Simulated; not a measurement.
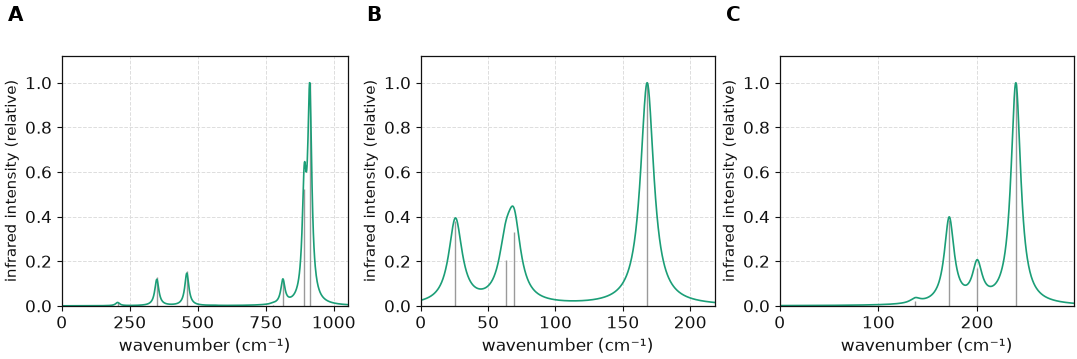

Each panel shows the infrared spectrum of the zone-centre phonons for one of these solids: BAsO₄, I-4 (No. 82), 11.5 Å³/atom; CaCd₂P₂, P-3m1 (No. 164), 21.6 Å³/atom; Rb₂S, P6_3/mmc (No. 194), 31.6 Å³/atom.

Calculation: perturbation theory at the zone centre of a relaxed insulator, optical modes (intensities summed over a level), dielectric tensors and Born charges, a negative frequency is imaginary, spin-unpolarised plane waves. Level: PBEsol.

**Match the panels to the solids.**

A is BAsO₄ (strongest line at 911.8, highest clear line at 911.8 cm⁻¹); B is Rb₂S (strongest line at 168.1, highest clear line at 168.1 cm⁻¹); C is CaCd₂P₂ (strongest line at 239.3, highest clear line at 239.3 cm⁻¹).

For CaCd₂P₂, limits of the calculation: response not fully shown to be converged on the k mesh.

For Rb₂S, limits of the calculation: response not fully shown to be converged on the k mesh.

Time and hardware: 3 timed runs behind this (PBEsol phonon) took 92 s to 3.9 min of wall time each, on 2 threads of AMD EPYC 7R13 (Zen 3). The hosts were shared with other jobs. The program was a development build.
